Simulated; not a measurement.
Geometry relaxation of Ba4Ti4HO11 (part 3 of 3)

Ba4Ti4HO11 (defect cell, 20 atoms in the cell); DFT PBE, scalar-relativistic, plane waves, PAW, spin-polarised; cutoff 420 eV, 3×3×3 k-mesh, Gaussian smearing of 0.01 eV, collinear spins. The structure derives from an entry of the Crystallography Open Database.

Geometry of the input (Å; fractional positions):
```
-4.0192  4.0192  4.0192
4.0192  -4.0192  4.0192
4.0192  4.0192  -4.0192
Ba 0.5000  0.5000  0.5000
Ba 0.0000  0.0000  0.5000
Ba -0.0000  0.5000  0.0000
Ba 0.5000  -0.0000  -0.0000
Ti 0.0000  0.5000  0.5000
Ti 0.5000  0.0000  0.5000
Ti 0.5000  0.5000  0.0000
Ti 0.0000  0.0000  0.0000
H  0.0000  0.2500  0.2500
O  0.5000  0.7500  0.2500
O  0.5000  0.2500  0.7500
O  0.0000  0.7500  0.7500
O  0.2500  0.0000  0.2500
O  0.7500  0.5000  0.2500
O  0.7500  0.0000  0.7500
O  0.2500  0.5000  0.7500
O  0.2500  0.2500  0.0000
O  0.7500  0.7500  0.0000
O  0.7500  0.2500  0.5000
O  0.2500  0.7500  0.5000
```

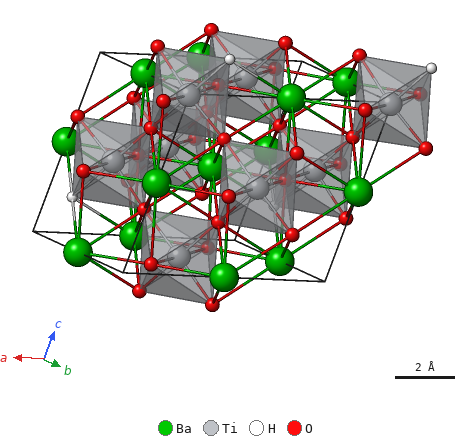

*The geometry at step 4 of the log (polyhedral view of the cell of the calculation, seen at an oblique angle; polyhedra are completed across the faces of the cell).*

### Output, continued
```
--- Relaxed structure (6 steps of the walk, 5 accepted, 0 SCFs on fresh bases) ---
  F+E_penalty+E_count = -40085.19786761 eV   max|allowed force component| = 1.097e-2 eV/Å
  atoms:
    - { symbol: Ba, position: [0.49744828491398846, 0.49872414245699426, 0.49872414245699426] }
    - { symbol: Ba, position: [0.0, 0.0012758575430057706, 0.49872414245699426] }
    - { symbol: Ba, position: [0.0, 0.49872414245699426, 0.0012758575430057706] }
    - { symbol: Ba, position: [0.5025517150860115, 0.0012758575430057428, 0.0012758575430057428] }
    - { symbol: Ti, position: [3.135872605185126e-20, 0.5124107113172528, 0.5124107113172528] }
    - { symbol: Ti, position: [0.5, -1.335274786723986e-19, 0.5] }
    - { symbol: Ti, position: [0.5, 0.5, 9.47505593609697e-20] }
    - { symbol: Ti, position: [3.135872605185113e-20, -0.012410711317252849, -0.012410711317252849] }
    - { symbol: H, position: [3.135872605185103e-20, 0.25, 0.25] }
    - { symbol: O, position: [0.5, 0.75, 0.25] }
    - { symbol: O, position: [0.5, 0.25, 0.75] }
    - { symbol: O, position: [3.135872605185143e-20, 0.75, 0.75] }
    - { symbol: O, position: [0.2467384157165356, 0.003649928338175119, 0.2503883440547107] }
    - { symbol: O, position: [0.7532615842834643, 0.4963500716618249, 0.24961165594528922] }
    - { symbol: O, position: [0.7532615842834643, 0.003649928338175119, 0.7569115126216395] }
    - { symbol: O, position: [0.2467384157165356, 0.4963500716618249, 0.7430884873783605] }
    - { symbol: O, position: [0.2467384157165356, 0.2503883440547107, 0.0036499283381751183] }
    - { symbol: O, position: [0.7532615842834643, 0.7569115126216395, 0.003649928338175119] }
    - { symbol: O, position: [0.7532615842834643, 0.24961165594528922, 0.4963500716618249] }
    - { symbol: O, position: [0.2467384157165356, 0.7430884873783605, 0.4963500716618249] }
--- Löwdin populations: 20 sites ---
  site symbol       q [e]    m [muB]
     0     Ba      8.2326     0.0003
     1     Ba      8.2326     0.0003
     2     Ba      8.2326     0.0003
     3     Ba      8.2326     0.0003
     4     Ti     10.8943     0.0995
     5     Ti     10.8269     0.0851
     6     Ti     10.8269     0.0851
     7     Ti     10.8943     0.0995
     8      H      1.4682    -0.0015
     9      O      6.8909     0.0015
    10      O      6.8909     0.0015
    11      O      6.7893    -0.0074
    12      O      6.8959    -0.0050
    13      O      6.8959    -0.0050
    14      O      6.8959    -0.0050
    15      O      6.8959    -0.0050
    16      O      6.8959    -0.0050
    17      O      6.8959    -0.0050
    18      O      6.8959    -0.0050
    19      O      6.8959    -0.0050
  spilling = 0.009165 (of n_electrons = 155.000000)
```

### Trajectory as extended XYZ (Å, eV, eV/Å), 6 frames, from step=1 to step=6
```
20
Lattice="-4.0192 4.0192 4.0192 4.0192 -4.0192 4.0192 4.0192 4.0192 -4.0192" Properties=species:S:1:pos:R:3:forces:R:3 step=1 energy=-40084.84380
Ba    2.0096    2.0096    2.0096    0.0000   0.3050   0.3050
Ba    2.0096    2.0096   -2.0096    0.0000   0.3050  -0.3050
Ba    2.0096   -2.0096    2.0096    0.0000  -0.3050   0.3050
Ba   -2.0096    2.0096    2.0096    0.0000  -0.3050  -0.3050
Ti    4.0192    0.0000    0.0000    2.5144   0.0000   0.0000
Ti    0.0000    4.0192    0.0000    0.0000   0.0000   0.0000
Ti    0.0000    0.0000    4.0192    0.0000   0.0000   0.0000
Ti    0.0000    0.0000    0.0000   -2.5144   0.0000   0.0000
H     2.0096    0.0000    0.0000    0.0000   0.0000   0.0000
O     2.0096    0.0000    4.0192    0.0000   0.0000   0.0000
O     2.0096    4.0192    0.0000    0.0000   0.0000   0.0000
O     6.0289    0.0000    0.0000    0.0000   0.0000   0.0000
O     0.0000    2.0096    0.0000    0.4361  -0.5427   0.0000
O     0.0000    2.0096    4.0192   -0.4361   0.5427   0.0000
O     0.0000    6.0289    0.0000    0.4361   0.5427   0.0000
O     4.0192    2.0096    0.0000   -0.4361  -0.5427   0.0000
O     0.0000    0.0000    2.0096    0.4361   0.0000  -0.5427
O     0.0000    0.0000    6.0289    0.4361   0.0000   0.5427
O     0.0000    4.0192    2.0096   -0.4361   0.0000   0.5427
O     4.0192    0.0000    2.0096   -0.4361   0.0000  -0.5427
20
Lattice="-4.0192 4.0192 4.0192 4.0192 -4.0192 4.0192 4.0192 4.0192 -4.0192" Properties=species:S:1:pos:R:3:forces:R:3 step=2 energy=-40084.44789 accepted=F
Ba    2.0096    2.1472    2.1472    0.0000  -1.3536  -1.3536
Ba    2.0096    2.1472   -2.1472    0.0000  -1.3536   1.3536
Ba    2.0096   -2.1472    2.1472    0.0000   1.3536  -1.3536
Ba   -2.0096    1.8720    1.8720    0.0000   1.3536   1.3536
Ti    4.0861    0.0000    0.0000   -1.8291   0.0000   0.0000
Ti    0.0000    4.0192    0.0000    0.0000   0.0000   0.0000
Ti    0.0000    0.0000    4.0192    0.0000   0.0000   0.0000
Ti   -0.0668    0.0000    0.0000    1.8291   0.0000   0.0000
H     2.0096    0.0000    0.0000    0.0000   0.0000   0.0000
O     2.0096    0.0000    4.0192    0.0000   0.0000   0.0000
O     2.0096    4.0192    0.0000    0.0000   0.0000   0.0000
O     6.0289    0.0000    0.0000    0.0000   0.0000   0.0000
O     0.0573    1.9964    0.0000   -0.2090  -0.3246   0.0000
O    -0.0573    2.0229    4.0192    0.2090   0.3246   0.0000
O     0.0573    6.0421    0.0000   -0.2090   0.3246   0.0000
O     3.9620    1.9964    0.0000    0.2090  -0.3246   0.0000
O     0.0573    0.0000    1.9964   -0.2090   0.0000  -0.3246
O     0.0573    0.0000    6.0421   -0.2090   0.0000   0.3246
O    -0.0573    4.0192    2.0229    0.2090   0.0000   0.3246
O     3.9620    0.0000    1.9964    0.2090   0.0000  -0.3246
20
Lattice="-4.0192 4.0192 4.0192 4.0192 -4.0192 4.0192 4.0192 4.0192 -4.0192" Properties=species:S:1:pos:R:3:forces:R:3 step=3 energy=-40085.10267
Ba    2.0096    2.0478    2.0478    0.0000  -0.2371  -0.2371
Ba    2.0096    2.0478   -2.0478    0.0000  -0.2371   0.2371
Ba    2.0096   -2.0478    2.0478    0.0000   0.2371  -0.2371
Ba   -2.0096    1.9715    1.9715    0.0000   0.2371   0.2371
Ti    4.0671    0.0000    0.0000    0.6474   0.0000   0.0000
Ti    0.0000    4.0192    0.0000    0.0000   0.0000   0.0000
Ti    0.0000    0.0000    4.0192    0.0000   0.0000   0.0000
Ti   -0.0478    0.0000    0.0000   -0.6474   0.0000   0.0000
H     2.0096    0.0000    0.0000    0.0000   0.0000   0.0000
O     2.0096    0.0000    4.0192    0.0000   0.0000   0.0000
O     2.0096    4.0192    0.0000    0.0000   0.0000   0.0000
O     6.0289    0.0000    0.0000    0.0000   0.0000   0.0000
O     0.0208    1.9946    0.0000    0.1537  -0.2295   0.0000
O    -0.0208    2.0247    4.0192   -0.1537   0.2295   0.0000
O     0.0208    6.0439    0.0000    0.1537   0.2295   0.0000
O     3.9985    1.9946    0.0000   -0.1537  -0.2295   0.0000
O     0.0208    0.0000    1.9946    0.1537   0.0000  -0.2295
O     0.0208    0.0000    6.0439    0.1537   0.0000   0.2295
O    -0.0208    4.0192    2.0247   -0.1537   0.0000   0.2295
O     3.9985    0.0000    1.9946   -0.1537   0.0000  -0.2295
20
Lattice="-4.0192 4.0192 4.0192 4.0192 -4.0192 4.0192 4.0192 4.0192 -4.0192" Properties=species:S:1:pos:R:3:forces:R:3 step=4 energy=-40085.18731
Ba    2.0096    2.0163    2.0163    0.0000  -0.0769  -0.0769
Ba    2.0096    2.0163   -2.0163    0.0000  -0.0769   0.0769
Ba    2.0096   -2.0163    2.0163    0.0000   0.0769  -0.0769
Ba   -2.0096    2.0030    2.0030    0.0000   0.0769   0.0769
Ti    4.0996    0.0000    0.0000    0.2465   0.0000   0.0000
Ti    0.0000    4.0192    0.0000    0.0000   0.0000   0.0000
Ti    0.0000    0.0000    4.0192    0.0000   0.0000   0.0000
Ti   -0.0804    0.0000    0.0000   -0.2465   0.0000   0.0000
H     2.0096    0.0000    0.0000    0.0000   0.0000   0.0000
O     2.0096    0.0000    4.0192    0.0000   0.0000   0.0000
O     2.0096    4.0192    0.0000    0.0000   0.0000   0.0000
O     6.0289    0.0000    0.0000    0.0000   0.0000   0.0000
O     0.0308    1.9810    0.0000    0.0298   0.0602   0.0000
O    -0.0308    2.0383    4.0192   -0.0298  -0.0602   0.0000
O     0.0308    6.0575    0.0000    0.0298  -0.0602   0.0000
O     3.9885    1.9810    0.0000   -0.0298   0.0602   0.0000
O     0.0308    0.0000    1.9810    0.0298   0.0000   0.0602
O     0.0308    0.0000    6.0575    0.0298   0.0000  -0.0602
O    -0.0308    4.0192    2.0383   -0.0298   0.0000  -0.0602
O     3.9885    0.0000    1.9810   -0.0298   0.0000   0.0602
20
Lattice="-4.0192 4.0192 4.0192 4.0192 -4.0192 4.0192 4.0192 4.0192 -4.0192" Properties=species:S:1:pos:R:3:forces:R:3 step=5 energy=-40085.19744
Ba    2.0096    2.0003    2.0003    0.0000  -0.0043  -0.0043
Ba    2.0096    2.0003   -2.0003    0.0000  -0.0043   0.0043
Ba    2.0096   -2.0003    2.0003    0.0000   0.0043  -0.0043
Ba   -2.0096    2.0190    2.0190    0.0000   0.0043   0.0043
Ti    4.1181    0.0000    0.0000   -0.0159   0.0000   0.0000
Ti    0.0000    4.0192    0.0000    0.0000   0.0000   0.0000
Ti    0.0000    0.0000    4.0192    0.0000   0.0000   0.0000
Ti   -0.0989    0.0000    0.0000    0.0159   0.0000   0.0000
H     2.0096    0.0000    0.0000    0.0000   0.0000   0.0000
O     2.0096    0.0000    4.0192    0.0000   0.0000   0.0000
O     2.0096    4.0192    0.0000    0.0000   0.0000   0.0000
O     6.0289    0.0000    0.0000    0.0000   0.0000   0.0000
O     0.0325    1.9837    0.0000   -0.0263  -0.0082   0.0000
O    -0.0325    2.0356    4.0192    0.0263   0.0082   0.0000
O     0.0325    6.0548    0.0000   -0.0263   0.0082   0.0000
O     3.9867    1.9837    0.0000    0.0263  -0.0082   0.0000
O     0.0325    0.0000    1.9837   -0.0263   0.0000  -0.0082
O     0.0325    0.0000    6.0548   -0.0263   0.0000   0.0082
O    -0.0325    4.0192    2.0356    0.0263   0.0000   0.0082
O     3.9867    0.0000    1.9837    0.0263   0.0000  -0.0082
20
Lattice="-4.0192 4.0192 4.0192 4.0192 -4.0192 4.0192 4.0192 4.0192 -4.0192" Properties=species:S:1:pos:R:3:forces:R:3 step=6 energy=-40085.19787
Ba    2.0096    1.9994    1.9994    0.0000   0.0026   0.0026
Ba    2.0096    1.9994   -1.9994    0.0000   0.0026  -0.0026
Ba    2.0096   -1.9994    1.9994    0.0000  -0.0026   0.0026
Ba   -2.0096    2.0199    2.0199    0.0000  -0.0026  -0.0026
Ti    4.1190    0.0000    0.0000    0.0110   0.0000   0.0000
Ti    0.0000    4.0192    0.0000    0.0000   0.0000   0.0000
Ti    0.0000    0.0000    4.0192    0.0000   0.0000   0.0000
Ti   -0.0998    0.0000    0.0000   -0.0110   0.0000   0.0000
H     2.0096    0.0000    0.0000    0.0000   0.0000   0.0000
O     2.0096    0.0000    4.0192    0.0000   0.0000   0.0000
O     2.0096    4.0192    0.0000    0.0000   0.0000   0.0000
O     6.0289    0.0000    0.0000    0.0000   0.0000   0.0000
O     0.0293    1.9834    0.0000   -0.0069   0.0001   0.0000
O    -0.0293    2.0358    4.0192    0.0069  -0.0001   0.0000
O     0.0293    6.0551    0.0000   -0.0069  -0.0001   0.0000
O     3.9899    1.9834    0.0000    0.0069   0.0001   0.0000
O     0.0293    0.0000    1.9834   -0.0069   0.0000   0.0001
O     0.0293    0.0000    6.0551   -0.0069   0.0000  -0.0001
O    -0.0293    4.0192    2.0358    0.0069   0.0000  -0.0001
O     3.9899    0.0000    1.9834    0.0069   0.0000   0.0001
```

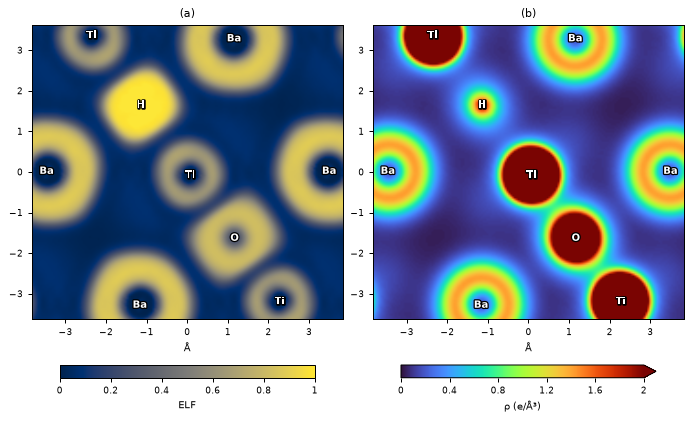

*(a) electron localisation function; (b) valence electron density on the (011̄) plane of the calculation cell.*

The section cuts through Ba, Ti, H and O sites. Ti–O (1.91 Å): ρ at the midpoint is about 0.78 e/Å³; the ELF is about 0.20 at the midpoint; a polar contact without a shared pair, in a metal. Ti–H (2.11 Å): ρ is about 0.3 e/Å³ halfway, with its minimum of 0.25 e/Å³ about 1.2 Å from Ti; the ELF climbs to about 1 towards the hydrogen, as it does in any bond to H. Ba–H (2.83 Å): ρ at the midpoint is about 0.17 e/Å³, with its minimum of 0.11 e/Å³ about 1.7 Å from Ba; the ELF climbs to about 1 towards the hydrogen. Ba–O (2.86 Å): the density is about 0.18 e/Å³ at the midpoint; the ELF is about 0.10 at the midpoint (a polar contact without a shared pair, in a metal). Away from the nuclei the density in this plane falls to 0.03 e/Å³ at its lowest. The strong features right at Ba and Ti lie inside the PAW spheres (semicore, d or f shells) and say nothing about bonding. In a PAW calculation such maps are meaningful between the atoms, not at the nuclei.

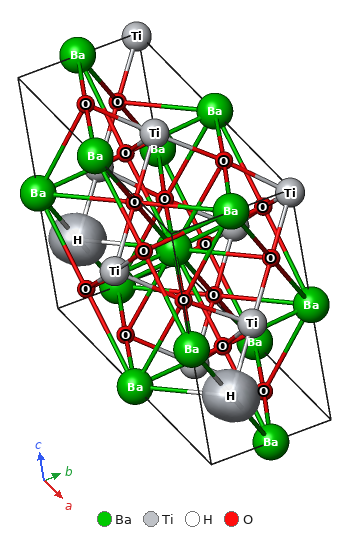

*Isosurface of the electron localisation function at 0.9 (grey), seen slightly off an axis. Core shells and regions of very low density are left out. Sticks mark near contacts. The outline is the calculation cell.*

Profiles from the grid: Ti–O (1.91 Å): the ELF is about 0.20 at the midpoint; a polar contact without a shared pair, in a metal. Ti–H (2.11 Å): the ELF climbs to about 1 towards the hydrogen.

A run of the PBE relaxation behind this (20 atoms in its input) took 62 s of wall time on 2 threads of Intel Xeon 6975P-C (Granite Rapids), with a peak memory of 0.91 GiB. The command was `dft run input.yaml --threads 2 --pin off --max-ram 5120MiB --backend cpu --events-out ev --progress --plain --runs-dir out`. The host was shared, so the time is rough. The program was a development build.
